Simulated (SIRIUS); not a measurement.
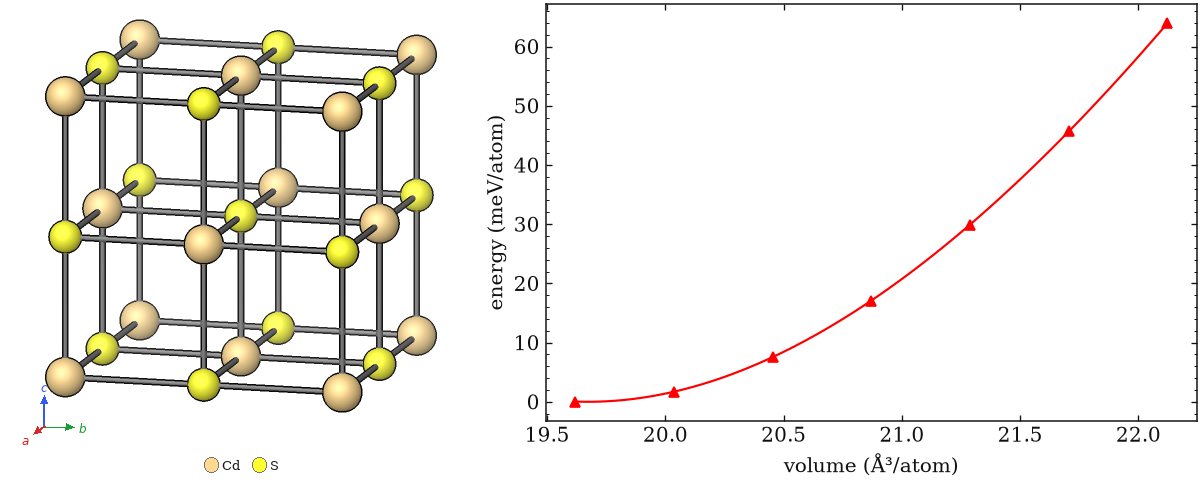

Plotted: energy against volume for CdS, space group Fm-3m (No. 225). The conventional cell is drawn beside the plot.

Structure:
```yaml
crystal:
  lattice:
    - [0.00000, 2.75324, 2.75324]
    - [2.75324, 0.00000, 2.75324]
    - [2.75324, 2.75324, 0.00000]
  atoms:
    - { symbol: Cd, position: [0.00000, 0.00000, 0.00000] }
    - { symbol: S, position: [0.50000, 0.50000, 0.50000] }
```

How it was computed, with SIRIUS 7.10.0: plane-wave DFT, no spin polarisation; energies at scaled volumes of the given cell, shape and fractions fixed, counted from the fit's minimum, third-order Birch-Murnaghan fit. Level: PBEsol.

- k mesh: 8×8×8
- occupations: Fermi–Dirac
- smearing width: 0.05 eV
- potentials: dojo sr pbesol 0.4.1 standard
- wave cutoff: 1388 eV
- density cutoff: 5552 eV

This calculation gives: equilibrium volume 19.67 Å³/atom and bulk modulus 84.2 GPa.

Now S is replaced by O on all its sites, which gives CdO in the same structure. The second calculation uses k mesh 10×10×10. How do these quantities change?

The equilibrium volume falls from 19.67 to 12.91 Å³/atom (−34 %) and the bulk modulus rises from 84.2 to 144.9 GPa (+72 %).

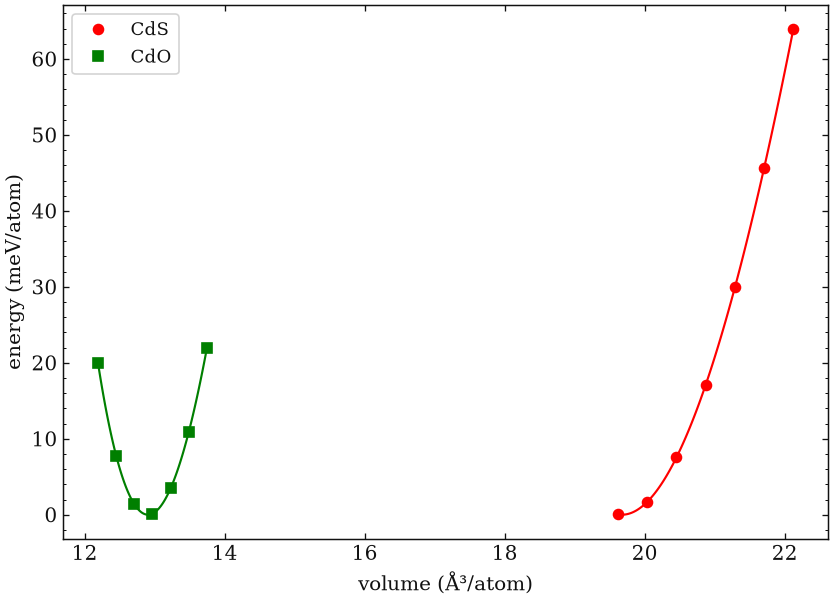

The two results together.

For CdS, limits of the calculation: the fit and the printed pressures may not fully agree, or the minimum may lie near the end of the range.

V0 and the bulk modulus come from third-order Birch–Murnaghan fits.

Time and hardware: two timed runs behind this (PBEsol equation of state; inputs of 2 atoms) took 9.9 min of wall time each, on one thread of Arm Neoverse V1. The hosts were shared with other jobs, which can slow a run.
